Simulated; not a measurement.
Start from this file.

Space group Fm-3m (No. 225). a = 10.494 Å, b = 10.494 Å, c = 10.494 Å, α = 90.00°, β = 90.00°, γ = 90.00°
```json
{"atom": "Cs", "site": "8c", "symmetry": "-43m", "x": "0.2500", "y": "0.2500", "z": "0.7500"}
{"atom": "Li", "site": "4b", "symmetry": "m-3m", "x": "0.5000", "y": "0.0000", "z": "0.0000"}
{"atom": "In", "site": "4a", "symmetry": "m-3m", "x": "0.0000", "y": "0.0000", "z": "0.0000"}
{"atom": "Cl", "site": "24e", "symmetry": "4m.m", "x": "0.2444", "y": "0.0000", "z": "0.0000"}
```

Question: Say what kind of structure these coordinates give.

Answer: The structure is one of Cs2LiInCl6. The space group is Fm-3m (No. 225); the lattice is face-centred cubic. The arrangement is known as double perovskite (elpasolite, K₂NaAlF₆ type). With Z = 4, the cell contains 8 Cs, 4 Li, 4 In, 24 Cl. The polyhedra are InCl6 octahedra; they share no atoms with one another. The Cs atoms are each bonded to twelve Cl in a cuboctahedral arrangement at 3.71 Å. The coordination shell of Li holds six Cl in an octahedral arrangement at 2.68 Å. Each In atom has six Cl in an octahedral arrangement at 2.56 Å around it. The neighbours of Cl are four Cs, one Li and one In in a distorted octahedral arrangement (3.71 Å to Cs, 2.68 Å to Li, 2.56 Å to In). With all bonds counted the structure is a three-dimensional framework. Leaving out the bonds to Cs and Li, what remains is separate InCl6 groups.

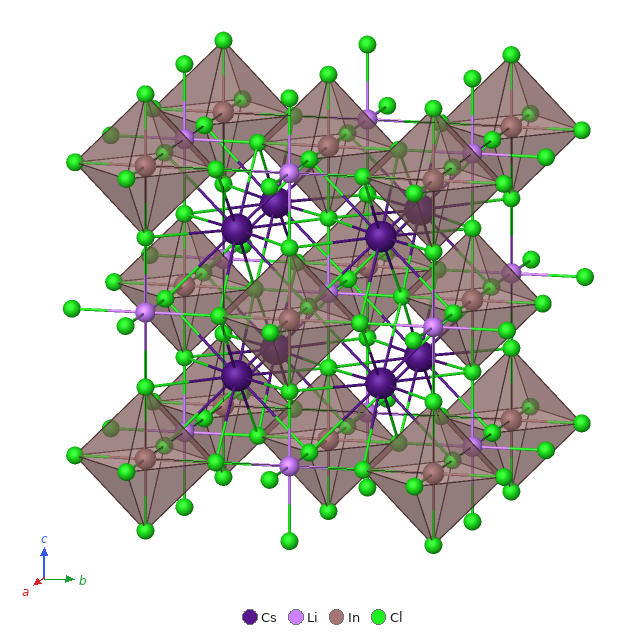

Polyhedral representation of a periodic structure, projected slightly off an axis. The outline marks the conventional unit cell. A few atoms beyond the faces are included.

It goes back to a structure listed in the Materials Project. A relaxation with DFT PBE, scalar-relativistic, plane waves, PAW gave the geometry drawn.

The PBE cell relaxation behind this (10 atoms in its input) took 16 s of wall time on 2 threads of AMD EPYC (Zen 3), with a peak memory of 0.66 GiB. Launch command: `dft run input.yaml --threads 2 --pin off --max-ram 5120MiB --backend cpu --events-out ev --progress --plain --runs-dir out`. The host was shared, and the program was a development build.
